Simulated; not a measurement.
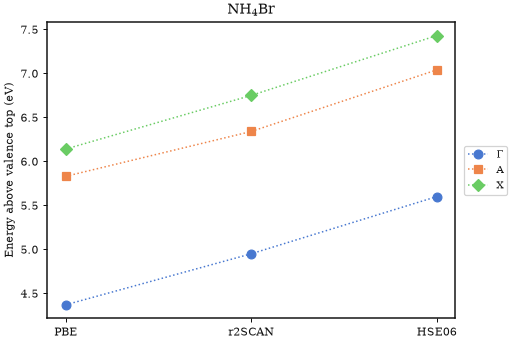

Lowest conduction level at each named k point, counted from the valence-band top at Γ, by several methods on one cell of NH4Br, space group P4/nmm (No. 129), 12 atoms in the cell, relaxed with r2SCAN+rVV10; a = 5.663 Å, c = 4.021 Å (tetragonal axes). All runs are without spin-orbit coupling and carry no moments.

| method | program | Γ (eV) | A (eV) | X (eV) |
| --- | --- | --- | --- | --- |
| PBE | unnamed code | 4.37 | 5.83 | 6.14 |
| r2SCAN | unnamed code | 4.95 | 6.34 | 6.75 |
| HSE06 | unnamed code | 5.60 | 7.04 | 7.43 |

Question: What does PBE0 give? It was run as: PBE0, built-in PAW set, 4×4×4 k mesh, 420 eV cutoff, fixed occupations.

Answer: PBE0 keeps the long-range exact exchange that HSE06 screens off, so it lies above HSE06, here by 0.70 eV at Γ. PBE0 gives 6.30 eV at Γ, 7.77 eV at A and 8.16 eV at X, which is +1.93 eV from PBE at Γ.

Question: Does PBE0 shift these levels rigidly from PBE?

Answer: The shifts are +1.93 eV at Γ, +1.94 eV at A and +2.02 eV at X, and at points that aren't plotted +2.03 eV (Z), +2.03 eV (R) and +2.02 eV (M): over the named points that both runs hold, a spread of 0.10 eV on a mean of 1.99 eV, so one shift describes them well.

Question: How do the methods rank at Γ?

Answer: From low to high: PBE 4.37, r2SCAN 4.95, HSE06 5.60, PBE0 6.30 eV.

Settings. PBE: built-in PAW set, 4×4×6 k mesh, 420 eV cutoff, Fermi-Dirac smearing of 0.02 eV. r2SCAN: built-in PAW set, 4×4×6 k mesh, 500 eV cutoff, fixed occupations. HSE06: built-in PAW set, 4×4×4 k mesh, 420 eV cutoff, fixed occupations.

Spin-orbit coupling is left out, which matters for Br. The cell comes from a database of computed structures, and whether it is the stable form of this composition wasn't checked. r2SCAN, HSE06 and PBE0: the PAW data sets were made with another functional. LDA, GGA and most meta-GGA functionals understate gaps.

Wall time of the runs with 12 atoms in the input: r2SCAN single point, 16 s; PBE band structure, 17 s; PBE0 single point, 42 s; HSE06 single point, 82 s. They ran on one NVIDIA H100 GPU, with 2 threads of AMD EPYC 7R13 (Zen 3). This isn't a like-for-like benchmark. The hosts were shared with other jobs. The program was a development build.
